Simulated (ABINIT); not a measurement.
Electronic-structure run, with input and output: Te (part 1 of 4)

- system: Te (3 atoms in the cell)
- method: Kohn-Sham DFT of a periodic cell, BLYP, JTH PAW PBE v2.0, no spin polarisation (ABINIT 10.8.3)

The structure derives from an entry of the Crystallography Open Database.

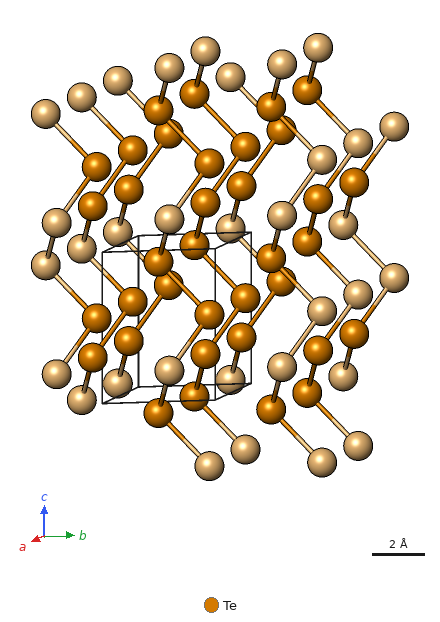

**Figure 1.** The structure as given in the input (ball-and-stick view of the cell of the calculation, repeated 2 × 2 × 2, seen slightly off an axis; neighbours outside the cell are drawn fainter).

**The input**
```
# Datasets: ground state, then fixed potential
ndtset 2

# Pseudopotentials
pp_dirpath "./"
pseudos "Te.GGA_PBE-JTH.xml"

# Structure
acell 3*1.0 Angstrom
rprim
     4.4540000000     0.0000000000     0.0000000000
    -2.2270000000     3.8572771485     0.0000000000
     0.0000000000     0.0000000000     5.9240000000
ntypat 1
znucl 52
natom 3
typat 1 1 1
xred
     0.7310000000     0.7310000000     0.0000000000
     0.0000000000     0.2690000000     0.6666666667
     0.2690000000     0.0000000000     0.3333333333

# Plane-wave basis
ecut 15.0
pawecutdg 30.0

# Exchange and correlation
ixc -106131

# Bands and occupations
occopt 3
tsmear 0.05 eV

# SCF cycle
nstep 100

# Output
iomode 3
prtwf 0
prteig 0
prtebands 0
prtden1 1

# Dataset 1
kptopt1 1
ngkpt1 7 7 5
nshiftk1 1
shiftk1 0.0 0.0 0.0
nband1 13
tolvrs1 1.0e-9

# Dataset 2: bands along G-M-K-G-A-L-H-A
iscf2 -2
getden2 1
nband2 17
nbdbuf2 2
tolwfr2 1.0e-12
kptopt2 -7
ndivsm2 5
prteig2 1
prtvol2 -3
kptbounds2
     0.0000000000     0.0000000000     0.0000000000
     0.5000000000     0.0000000000     0.0000000000
     0.3333333333     0.3333333333     0.0000000000
     0.0000000000     0.0000000000     0.0000000000
     0.0000000000     0.0000000000     0.5000000000
     0.5000000000     0.0000000000     0.5000000000
     0.3333333333     0.3333333333     0.5000000000
     0.0000000000     0.0000000000     0.5000000000
```

Machine: 1 thread of Arm Neoverse V2, 24 GiB of memory available, shared host.

Launch command:
```bash
abinit run.abi > log 2>&1
```

**Log**
```
.Version 10.8.3 of ABINIT
 DATASET    1 : space group P3_1 2 1 (#152); Bravais hP (primitive hexag.)
================================================================================
 Values of the parameters that define the memory need for DATASET  1.
     intxc =       0    ionmov =       0      iscf =      17    lmnmax =       8
     lnmax =       4     mgfft =      40  mpssoang =       2    mqgrid =    3001
     natom =       3  nloc_mem =       2    nspden =       1   nspinor =       1
    nsppol =       1      nsym =       6    n1xccc =       1    ntypat =       1
    occopt =       3   xclevel =       2
       mpw =        1946          nfft =       36000          nkpt =          32
 PAW method is used; the additional fine FFT grid is defined by:
   mgfftf=        60    nfftf =    121500
================================================================================
================================================================================

 DATASET    2 : space group P3_1 2 1 (#152); Bravais hP (primitive hexag.)
================================================================================
 Values of the parameters that define the memory need for DATASET  2.
     intxc =       0    ionmov =       0      iscf =      -2    lmnmax =       8
     lnmax =       4     mgfft =      40  mpssoang =       2    mqgrid =    3001
     natom =       3  nloc_mem =       2    nspden =       1   nspinor =       1
    nsppol =       1      nsym =       6    n1xccc =       1    ntypat =       1
    occopt =       3   xclevel =       2
       mpw =        1936          nfft =       36000          nkpt =          55
 PAW method is used; the additional fine FFT grid is defined by:
   mgfftf=        60    nfftf =    121500
================================================================================
================================================================================

--------------------------------------------------------------------------------
------------- Echo of variables that govern the present computation ------------
--------------------------------------------------------------------------------
 -outvars: echo values of preprocessed input variables --------
            acell      1.8897261259E+00  1.8897261259E+00  1.8897261259E+00 Bohr
              amu      1.27600000E+02
             ecut      1.50000000E+01 Hartree
           getden1          0
           getden2          1
             iscf1         17
             iscf2         -2
              ixc     -106131
           jdtset        1    2
           kptopt1          1
           kptopt2         -7
         kptrlatt        7    0    0      0    7    0      0    0    5
          kptrlen1     5.59736878E+01
          kptrlen2     3.00000000E+01
            natom           3
            nband1         13
            nband2         17
           nbdbuf1          0
           nbdbuf2          2
           ndtset           2
           ndivsm1          0
           ndivsm2          5
            ngfft          30      30      40
          ngfftdg          45      45      60
             nkpt1         32
             nkpt2         55
            nstep         100
             nsym           6
           ntypat           1
           occopt           3
        pawecutdg      3.00000000E+01 Hartree
         pawxcdev           0
        prtebands           0
           prteig1          0
           prteig2          1
           prtvol1          0
           prtvol2         -3
            prtwf           0
            rprim      4.4540000000E+00  0.0000000000E+00  0.0000000000E+00
                      -2.2270000000E+00  3.8572771485E+00  0.0000000000E+00
                       0.0000000000E+00  0.0000000000E+00  5.9240000000E+00
           shiftk1     0.00000000E+00  0.00000000E+00  0.00000000E+00
           shiftk2     5.00000000E-01  5.00000000E-01  5.00000000E-01
          spgroup         152
           tolvrs1     1.00000000E-09
           tolvrs2     0.00000000E+00
           tolwfr1     0.00000000E+00
           tolwfr2     1.00000000E-12
           tsmear      1.83746611E-03 Hartree
            typat      1  1  1
           useylm           1
           xangst      1.6279370000E+00  2.8196695956E+00  0.0000000000E+00
                      -5.9906300000E-01  1.0376075529E+00  3.9493333333E+00
                       1.1981260000E+00  0.0000000000E+00  1.9746666667E+00
            xcart      3.0763550802E+00  5.3284033011E+00  0.0000000000E+00
                      -1.1320650022E+00  1.9607941012E+00  7.4631583799E+00
                       2.2641300043E+00  0.0000000000E+00  3.7315791900E+00
             xred      7.3100000000E-01  7.3100000000E-01  0.0000000000E+00
                       8.5883332893E-18  2.6900000000E-01  6.6666666667E-01
                       2.6900000000E-01  0.0000000000E+00  3.3333333333E-01
            znucl       52.00000

================================================================================

 chkinp: Checking input parameters for consistency, jdtset=   1.

 chkinp: Checking input parameters for consistency, jdtset=   2.

================================================================================
== DATASET  1 ==================================================================

--- !DatasetInfo
iteration_state: {dtset: 1, }
dimensions: {natom: 3, nkpt: 32, mband: 13, nsppol: 1, nspinor: 1, nspden: 1, mpw: 1946, }
cutoff_energies: {ecut:  15.0, pawecutdg:  30.0, }
electrons: {nelect:   1.80000000E+01, charge:   0.00000000E+00, occopt:   3.00000000E+00, tsmear:   1.83746611E-03, }
meta: {optdriver: 0, ionmov: 0, optcell: 0, iscf: 17, paral_kgb: 0, }
...

 Real(R)+Recip(G) space primitive vectors, cartesian coordinates (Bohr,Bohr^-1):
 R(1)=  8.4168402  0.0000000  0.0000000  G(1)=  0.1188094  0.0685947  0.0000000
 R(2)= -4.2084201  7.2891974  0.0000000  G(2)=  0.0000000  0.1371893  0.0000000
 R(3)=  0.0000000  0.0000000 11.1947376  G(3)=  0.0000000  0.0000000  0.0893277
 Unit cell volume ucvol=  6.8681965E+02 bohr^3
 Angles (23,13,12)=  9.00000000E+01  9.00000000E+01  1.20000000E+02 degrees

 Coarse grid specifications (used for wave-functions):

 getcut: wavevector=  0.0000  0.0000  0.0000  ngfft=  30  30  40
         ecut(hartree)=     15.000   => boxcut(ratio)=   2.04589

 Fine grid specifications (used for densities):

 getcut: wavevector=  0.0000  0.0000  0.0000  ngfft=  45  45  60
         ecut(hartree)=     30.000   => boxcut(ratio)=   2.12020

--- Pseudopotential description ------------------------------------------------
- pspini: atom type   1  psp file is ./Te.GGA_PBE-JTH.xml
 Pseudopotential format is: paw10
 basis_size (lnmax)=  4 (lmn_size=  8), orbitals=   0   0   1   1
 Spheres core radius: rc_sph= 2.31107438
 Shapefunction is SIN type: shapef(r)=[sin(pi*r/rshp)/(pi*r/rshp)]**2
 Radius for shape functions =  2.10488624
 Compensation charge density is not taken into account in XC energy/potential

   5.94888140E+03                                ecore*ucvol(ha*bohr**3)
--------------------------------------------------------------------------------

================================================================================

--- !BeginCycle
iteration_state: {dtset: 1, }
solver: {iscf: 17, nstep: 100, nline: 4, wfoptalg: 10, }
tolerances: {tolvrs: 1.00E-09, }
...

     iter   Etot(hartree)      deltaE(h)  residm     nres2
 ETOT  1  -24.855805634175    -2.486E+01 2.837E-02 7.228E-01
 ETOT  2  -24.896761908867    -4.096E-02 1.304E-02 1.102E-01
 ETOT  3  -24.896631099836     1.308E-04 3.508E-04 3.266E-03
 ETOT  4  -24.896650569735    -1.947E-05 3.403E-04 4.589E-04
 ETOT  5  -24.896655761463    -5.192E-06 2.134E-05 2.530E-05
 ETOT  6  -24.896656142291    -3.808E-07 4.259E-05 3.010E-06
 ETOT  7  -24.896656221758    -7.947E-08 1.605E-06 5.624E-08
 ETOT  8  -24.896656222638    -8.806E-10 5.762E-06 6.233E-09
 ETOT  9  -24.896656222758    -1.202E-10 2.151E-07 3.389E-10

 At SCF step    9       nres2   =  3.39E-10 < tolvrs=  1.00E-09 =>converged.

 Cartesian components of stress tensor (hartree/bohr^3)
  sigma(1 1)= -1.71196623E-04  sigma(3 2)=  0.00000000E+00
  sigma(2 2)= -1.71196623E-04  sigma(3 1)=  0.00000000E+00
  sigma(3 3)= -1.91094839E-04  sigma(2 1)=  0.00000000E+00

--- !ResultsGS
iteration_state: {dtset: 1, }
comment   : Summary of ground state results
lattice_vectors:
- [  8.4168402,   0.0000000,   0.0000000, ]
- [ -4.2084201,   7.2891974,   0.0000000, ]
- [  0.0000000,   0.0000000,  11.1947376, ]
lattice_lengths: [   8.41684,    8.41684,   11.19474, ]
lattice_angles: [ 90.000,  90.000, 120.000, ] # degrees, (23, 13, 12)
lattice_volume:   6.8681965E+02
convergence: {deltae: -1.202E-10, res2:  3.389E-10, residm:  2.151E-07, diffor: null, }
etotal    :  -2.48966562E+01
entropy   :   0.00000000E+00
fermie    :  -2.37597575E-01
cartesian_stress_tensor: # hartree/bohr^3
- [ -1.71196623E-04,   0.00000000E+00,   0.00000000E+00, ]
- [  0.00000000E+00,  -1.71196623E-04,   0.00000000E+00, ]
- [  0.00000000E+00,   0.00000000E+00,  -1.91094839E-04, ]
pressure_GPa:   5.2319E+00
xred      :
- [  7.3100E-01,   7.3100E-01,   0.0000E+00, Te]
- [  8.5883E-18,   2.6900E-01,   6.6667E-01, Te]
- [  2.6900E-01,   0.0000E+00,   3.3333E-01, Te]
cartesian_forces: # hartree/bohr
- [ -3.06845370E-03,  -5.31471770E-03,  -6.01319416E-30, ]
- [ -3.06845370E-03,   5.31471770E-03,   6.01319416E-30, ]
- [  6.13690739E-03,  -4.84729290E-19,   7.00649232E-46, ]
force_length_stats: {min:   6.13690739E-03, max:   6.13690739E-03, mean:   6.13690739E-03, }
...

 Integrated electronic density in atomic spheres:
 ------------------------------------------------
 Atom  Sphere_radius  Integrated_density
    1        2.31107          3.08996877
    2        2.31107          3.08996877
    3        2.31107          3.08996877

================================================================================

 ----iterations are completed or convergence reached----

 Mean square residual over all n,k,spin=   74.198E-11; max=  21.514E-08
 reduced coordinates (array xred) for    3 atoms
       0.731000000000      0.731000000000      0.000000000000
       0.000000000000      0.269000000000      0.666666666667
       0.269000000000      0.000000000000      0.333333333333
 rms dE/dt=  2.9822E-02; max dE/dt=  2.5827E-02; dE/dt below (all hartree)
    1       0.025826684318      0.025826684318      0.000000000000
    2       0.025826684318     -0.051653368637      0.000000000000
    3      -0.051653368637      0.025826684318      0.000000000000

 cartesian coordinates (angstrom) at end:
    1      1.62793700000000     2.81966959555350     0.00000000000000
    2     -0.59906300000000     1.03760755294650     3.94933333333333
    3      1.19812600000000     0.00000000000000     1.97466666666667

 cartesian forces (hartree/bohr) at end:
    1     -0.00306845369672    -0.00531471770333    -0.00000000000000
    2     -0.00306845369672     0.00531471770333     0.00000000000000
    3      0.00613690739344    -0.00000000000000     0.00000000000000
 frms,max,avg= 3.5431451E-03 6.1369074E-03   0.000E+00  0.000E+00  0.000E+00 h/b

 cartesian forces (eV/Angstrom) at end:
    1     -0.15778623314772    -0.27329377254363    -0.00000000000000
    2     -0.15778623314772     0.27329377254363     0.00000000000000
    3      0.31557246629543    -0.00000000000000     0.00000000000000
 frms,max,avg= 1.8219585E-01 3.1557247E-01   0.000E+00  0.000E+00  0.000E+00 e/A
 length scales=  1.889726125908  1.889726125908  1.889726125908 bohr
              =  1.000000000000  1.000000000000  1.000000000000 angstroms
 Fermi (or HOMO) energy (hartree) =  -0.23760   Average Vxc (hartree)=  -0.31314
 Eigenvalues (hartree) for nkpt=  32  k points:
 kpt#   1, nband= 13, wtk=  0.00408, kpt=  0.0000  0.0000  0.0000 (reduced coord)
  -0.74579   -0.62637   -0.62637   -0.35582   -0.34535   -0.34535   -0.30520   -0.30520
  -0.27543   -0.20702   -0.20702   -0.18413   -0.04708
      occupation numbers for kpt#   1
   2.00000    2.00000    2.00000    2.00000    2.00000    2.00000    2.00000    2.00000
   2.00000    0.00000    0.00000    0.00000    0.00000
 prteigrs : prtvol=0 or 1, do not print more k-points.

--- !EnergyTerms
iteration_state     : {dtset: 1, }
comment             : Components of total free energy in Hartree
kinetic             :  7.35426187027950E+00
hartree             :  1.65071067787517E+00
xc                  : -1.19989795145542E+01
Ewald energy        : -2.48073124531148E+01
psp_core            :  8.66148987406506E+00
local_psp           : -1.60936272288754E+00
PAW spherical_terms : -4.14748205270228E+00
internal            : -2.48966743210392E+01
'-kT*entropy'       : -2.74388521798103E-06
total_energy        : -2.48966770649244E+01
total_energy_eV     : -6.77473095855114E+02
...

--- !EnergyTermsDC
iteration_state     : {dtset: 1, }
comment             : '"Double-counting" decomposition of free energy'
band_energy         : -8.13440533172483E+00
Ewald energy        : -2.48073124531148E+01
psp_core            :  8.66148987406506E+00
xc_dc               : -4.84666629720265E+00
PAW spherical_terms :  4.23024072910406E+00
internal            : -2.48966534788732E+01
'-kT*entropy'       : -2.74388521798103E-06
total_energy_dc     : -2.48966562227584E+01
total_energy_dc_eV  : -6.77472528710886E+02
...

--- !EnergyTermsWithPAWCore
iteration_state     : {dtset: 1, }
comment             : 'Components of total free energy, including PAW core contributions'
Total energy        : -2.03856659483735E+04
Total energy DC     : -2.03856659275313E+04
Total energy (eV)   : -5.54722230002734E+05
Total energy DC (eV): -5.54722229435589E+05
...

 Cartesian components of stress tensor (hartree/bohr^3)
  sigma(1 1)= -1.71196623E-04  sigma(3 2)=  0.00000000E+00
  sigma(2 2)= -1.71196623E-04  sigma(3 1)=  0.00000000E+00
  sigma(3 3)= -1.91094839E-04  sigma(2 1)=  0.00000000E+00

-Cartesian components of stress tensor (GPa)         [Pressure=  5.2319E+00 GPa]
- sigma(1 1)= -5.03677854E+00  sigma(3 2)=  0.00000000E+00
- sigma(2 2)= -5.03677855E+00  sigma(3 1)=  0.00000000E+00
- sigma(3 3)= -5.62220428E+00  sigma(2 1)=  0.00000000E+00

================================================================================
== DATASET  2 ==================================================================
```
